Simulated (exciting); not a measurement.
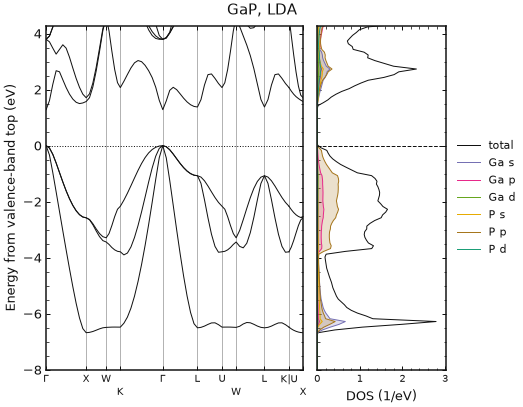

Band structure and density of states. Energies are counted from the top of the valence band. The partial curves are projected inside the muffin-tin spheres; the rest of the total lies in parts that aren't drawn and between the spheres.

System: zincblende GaP, space group F-43m, 2 atoms in the primitive cell, volume scaled by a factor 1.04; cubic a = 5.522 Å.

Level of theory: LDA, all-electron LAPW+lo, shipped species files, valence relativity iora*, no spin polarisation, no spin-orbit coupling, 8×8×8 k mesh; code exciting sodium.

Metal, semiconductor or insulator, and what is the gap?

The material is gapped. The gap along this path is 1.28 eV and direct: both edges lie at Γ. At L the lowest conduction band lies only 0.09 eV higher.

How many bands meet at the valence-band top?

Three bands meet at the valence-band top at Γ: it is triply degenerate (spin aside).

Measured GaP has its conduction bottom near X; the order of its valleys hangs on the functional and the volume. LDA, GGA and most meta-GGA functionals understate gaps.

Time and hardware: the LDA-PZ band structure behind this (2 atoms in its input) took 78 s of wall time on one thread of Intel Xeon Platinum 8488C (Sapphire Rapids). The command was `OMP_NUM_THREADS=1 exciting_smp`. The host was shared with other jobs, which can slow a run.
